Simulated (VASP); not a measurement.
# Energy of ZnCdTeSe along an even scaling of the cell

System: ZnCdTeSe (R3m, 4 atoms in the cell).
Method: Kohn-Sham DFT of a periodic cell, PBE, VASP PAW PBE potentials, recommended, no spin polarisation (VASP 6.6.1).

The 7 runs differ only in the geometry, by an even scaling of the cell at fixed fractional positions. The structure derives from a Materials Project entry.

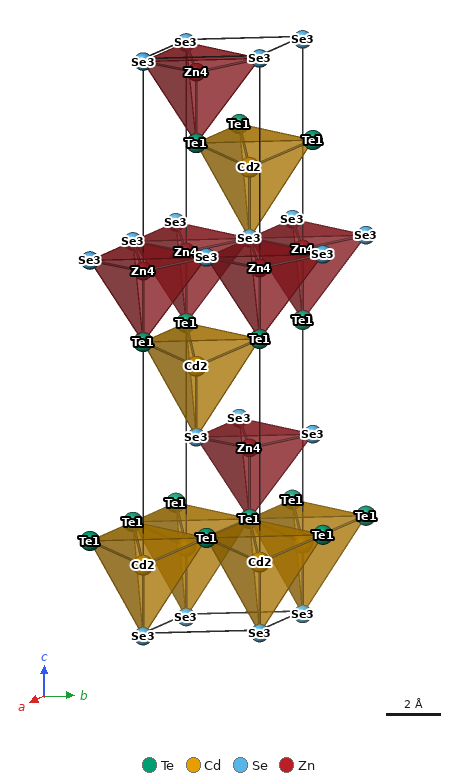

Figure 1. The structure of run 4 (polyhedral view of the cell 3 times as large as that of the calculation, set on its symmetry axes, seen slightly off an axis; polyhedra are completed across the faces of the cell; atoms are numbered from 1 in the order of the input).

## INCAR of run 4
```
  PREC = Accurate
  ENCUT = 520
  EDIFF = 1E-7
  ISMEAR = -1
  SIGMA = 0.05
  LREAL = F
  LASPH = T
  NELM = 80
  ALGO = Normal
  ISIF = 2
  LWAVE = F
  LCHARG = F
  GGA = PE
  NBANDS = 26
```

## KPOINTS of run 4
```
Automatic mesh
0
Gamma
  7 7 7
```

## POSCAR of run 4
```
ZnCdTeSe
1.0
    2.1854287657      1.2617578862      7.2125557434
   -2.1854287657      1.2617578862      7.2125557434
    0.0000000000     -2.5235157723      7.2125557434
Te Cd Se Zn
1 1 1 1
Direct
    0.5066863300      0.5066863300      0.5066863300
    0.1182946700      0.1182946700      0.1182946700
    0.9948690000      0.9948690000      0.9948690000
    0.6301500000      0.6301500000      0.6301500000
```

Command:
```bash
cat potpaw_PBE.64/Te/POTCAR potpaw_PBE.64/Cd/POTCAR potpaw_PBE.64/Se/POTCAR potpaw_PBE.64/Zn/POTCAR > POTCAR
mpirun -np 1 vasp_std > vasp.out
```

Lattice vectors (Å) and fractional positions of run 4:
```
   2.185429    1.261758    7.212556
  -2.185429    1.261758    7.212556
   0.000000   -2.523516    7.212556
Te  0.506686  0.506686  0.506686
Cd  0.118295  0.118295  0.118295
Se  0.994869  0.994869  0.994869
Zn  0.630150  0.630150  0.630150
```

Run 6 has the same physical settings and fractional positions; its lattice vectors (Å) are:
```
   2.214188    1.278362    7.307469
  -2.214188    1.278362    7.307469
   0.000000   -2.556724    7.307469
```

## Results, with one run withheld

| run | volume per atom (Å³) | free energy per atom, from the lowest run given (meV) | pressure (GPa) |
| --- | --- | --- | --- |
| 1 | 28.043 | 15.69 | 3.03 |
| 2 | 28.639 | 6.56 | 1.89 |
| 3 | 29.236 | 1.47 | 0.86 |
| 4 | 29.833 | 0.00 | −0.05 |
| 5 | 30.429 | 1.74 | −0.87 |
| 6 | 31.026 | ? | ? |
| 7 | 31.623 | 13.51 | −2.24 |

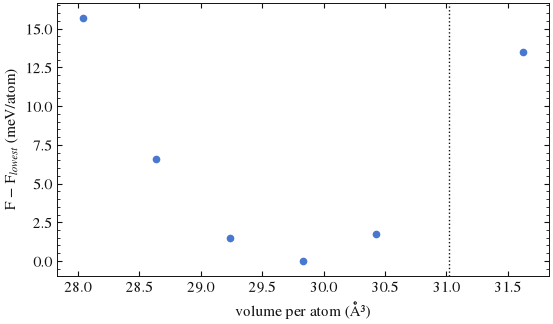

Figure 2. Free energy per atom of the runs given; the dotted line marks run 6.

Estimate the energy of run 6 from the others.

A cubic polynomial in V^(−2/3) (the Birch–Murnaghan form), fitted to the 6 runs given, misses them by under 0.01 meV per atom. With x = V^(−2/3) − 0.10452 Å⁻², it reads F = 0.18129 + 796.23 x + 8.4283e+05 x² + 3.1917e+06 x³ (meV per atom). At run 6 it gives 6.35 meV per atom, and the run itself gives 6.34. The slope of the fit gives a pressure −dF/dV of −1.59 GPa there, and the run prints −1.59 GPa. The fit has its minimum at 29.796 Å³ per atom, where V d²F/dV² gives 43.4 GPa. Cell shape and fractional positions are held, so this is the stiffness under even scaling; the relaxed bulk modulus wasn't computed.

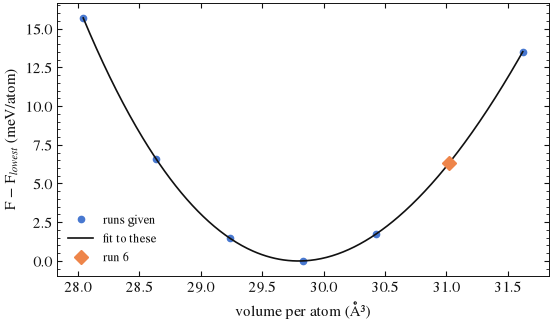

Figure 3. The fit and the withheld run.

## OSZICAR and lines of OUTCAR (run 6)
```
N       E                     dE             d eps       ncg     rms          rms(c)
DAV:   1     0.225141299359E+03    0.22514E+03   -0.16189E+04  2288   0.135E+03
DAV:   2     0.526905854541E+01   -0.21987E+03   -0.21120E+03  2346   0.309E+02
DAV:   3    -0.107482932752E+02   -0.16017E+02   -0.15871E+02  2828   0.857E+01
DAV:   4    -0.110283908658E+02   -0.28010E+00   -0.27961E+00  2788   0.105E+01
DAV:   5    -0.110319207444E+02   -0.35299E-02   -0.35296E-02  2796   0.104E+00    0.655E+00
DAV:   6    -0.104681250151E+02    0.56380E+00   -0.11840E+00  3082   0.172E+01    0.515E+00
DAV:   7    -0.104426742735E+02    0.25451E-01   -0.43044E-01  2486   0.421E+00    0.218E+00
DAV:   8    -0.104424250459E+02    0.24923E-03   -0.25674E-02  2652   0.151E+00    0.456E-01
DAV:   9    -0.104428609412E+02   -0.43590E-03   -0.31542E-03  2492   0.396E-01    0.244E-01
DAV:  10    -0.104431470553E+02   -0.28611E-03   -0.54352E-04  2566   0.154E-01    0.809E-02
DAV:  11    -0.104432271883E+02   -0.80133E-04   -0.10346E-04  2608   0.893E-02    0.203E-02
DAV:  12    -0.104432462366E+02   -0.19048E-04   -0.23800E-05  2530   0.345E-02    0.849E-03
DAV:  13    -0.104432527068E+02   -0.64701E-05   -0.86486E-06  2452   0.173E-02    0.362E-03
DAV:  14    -0.104432535403E+02   -0.83359E-06   -0.14854E-06  2494   0.644E-03    0.115E-03
DAV:  15    -0.104432536611E+02   -0.12079E-06   -0.15293E-07  2224   0.219E-03    0.636E-04
DAV:  16    -0.104432536590E+02    0.21678E-08   -0.57258E-08  1748   0.160E-03
   1 F= -.10443254E+02 E0= -.10442663E+02  d E =-.118214E-02
[... from OUTCAR:]
  free energy    TOTEN  =       -10.44325366 eV
  energy without entropy =      -10.44207152  energy(sigma->0) =      -10.44266259
 E-fermi :   1.7829     XC(G=0):  -8.5161     alpha+bet : -6.7160
  free  energy   TOTEN  =       -10.4432536590 eV
  energy  without entropy=      -10.4420715169  energy(sigma->0) =      -10.44266259
```

Wall time of the runs with 4 atoms in the input: PBE equation of state (6 runs), 3 to 5 min each; PBE single point, 4.4 min. They ran on one MPI rank of Intel Xeon 6975P-C (Granite Rapids). Each time covers all that its run computed. The hosts were shared, so the times are rough.
